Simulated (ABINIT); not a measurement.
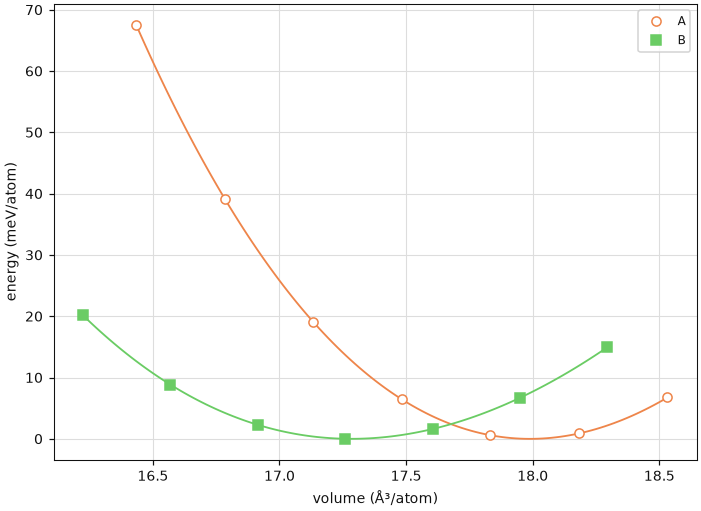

The figure compares two calculations of the energy against volume, each curve from its own zero. The first is for ScPt, space group Pm-3m (No. 221).

The cell holds 2 atoms.

Computed with ABINIT 10.8.3: plane-wave DFT, no spin polarisation; energies at scaled volumes of the given cell, shape and fractions fixed, counted from the fit's minimum, third-order Birch-Murnaghan fit. Level: PBE.

k mesh 8×8×8; occupations Fermi–Dirac; smearing width 0.05 eV; potentials JTH PAW PBE v2.0; wave cutoff 435.4 eV; program settings ecut fine grid 870.764 eV.

In the second, Pt is replaced by Cu on all its sites, which gives ScCu in the same structure. The second calculation uses wave cutoff 707.496 eV.

Which of A and B is the second calculation, and what did the change do?

B. The equilibrium volume falls from 17.99 to 17.28 Å³/atom (−3.9 %) and the bulk modulus falls from 138 to 89 GPa (−36 %).

For ScPt, limits of the calculation: pressures at fixed basis lie under the slope of the energies; spin-orbit coupling left out, heavy elements.

For ScCu, limits of the calculation: pressures at fixed basis lie under the slope of the energies.

V0 and the bulk modulus come from third-order Birch–Murnaghan fits.

Of two timed runs behind this (PBE equation of state; inputs of 2 atoms), the shorter needed 3 min of wall time and the longer 3.9 min, on one thread of Arm Neoverse V1 or Arm Neoverse V2. Launch command: `abinit run.abi > log 2>&1`. The hosts were shared with other jobs.
